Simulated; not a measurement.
One cell, run at 4 values of the plane-wave cutoff (density cutoff scaled with it).
The run: RbCl (Pm-3m, 2 atoms in the cell), by DFT, PBE, all-electron LAPW, scalar-relativistic; 7×7×7 k-mesh, Fermi–Dirac smearing of 0.02 eV.
ΔE is the free energy less its value at the largest setting, 400 eV.
Dashed lines or grey bands mark the tolerance: 1 meV/atom and 0.1 GPa.
The pressure holds the program's Pulay correction for the finite basis; without it, low cutoffs would be much further off.
Values: 90 eV, 150 eV, 180 eV and 400 eV.

How do the results converge (to 1 meV/atom and 0.1 GPa)?

The free energy is within 1 meV/atom of the largest setting's value from 150 eV on. It is off by +4.9 meV/atom at 90 eV. The pressure is within 0.1 GPa of the largest setting's value at every setting shown, 90 eV included. The largest deviation is 0.02 GPa. The smaller bases give higher energies, which fall towards the limit as the basis grows.

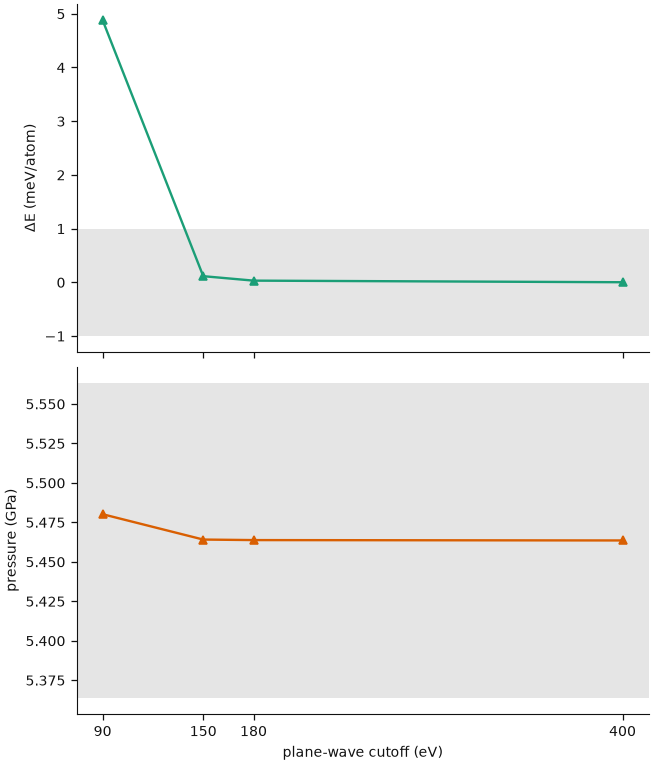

Timing: 4 timed runs behind this (inputs of 2 atoms) took 3.5 to 16 s of wall time each, on one thread of Arm Neoverse V2. Launch command: `dft run input.yaml --threads 1 --pin off --max-ram 2048MiB --backend cpu --events-out ev --progress --plain --runs-dir out`. The hosts were shared, and the program was a development build.
